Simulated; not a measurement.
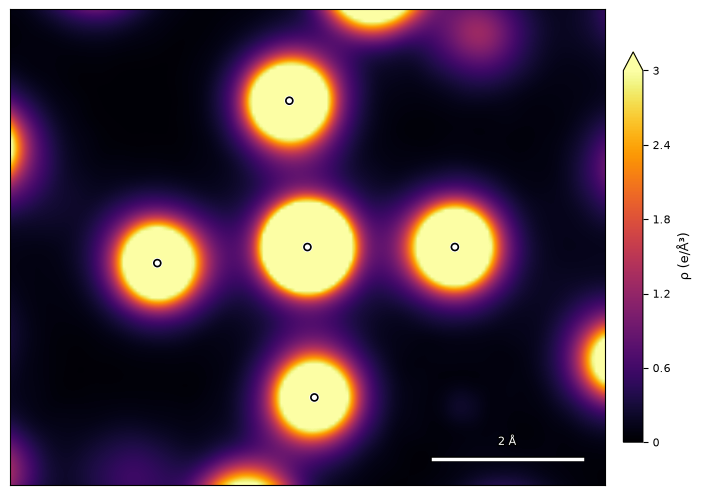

A point defect in LiNbO3, in a 40-site supercell (relaxed): valence pseudo-density, on a plane through the defect site (centre) and two of its neighbours; periodic copies of the defect may show near the edges. Circles mark nuclei.

Host space group R-3c; k mesh 3×3×3, Gaussian smearing of 0.05 eV; spin-polarised. The whole host distorts in the relaxation (its database cell isn't a minimum at this level), so more than the defect changes. Periodic copies of the defect are only 7.4 Å apart, so its states may overlap. The defect started at one place with small seeded moments; other sites and spin states weren't tried.

Theory: DFT PBE, scalar-relativistic, plane waves, PAW.

Q: Which defect is it: an oxygen vacancy, Sb on a niobium site or a niobium vacancy?

A: Sb on a niobium site: the site holds an atom whose density differs from that of its host twins. Counted by group, the number of valence electrons is unchanged (the map also holds the semicore shells that the PAW files keep).

Timing: 3 timed runs behind this (inputs of 40 atoms) took 4.1 s to 5.6 min of wall time each, on 4 threads of Intel Xeon 6975P-C (Granite Rapids). The machines were shared with other jobs. The program was a development build.
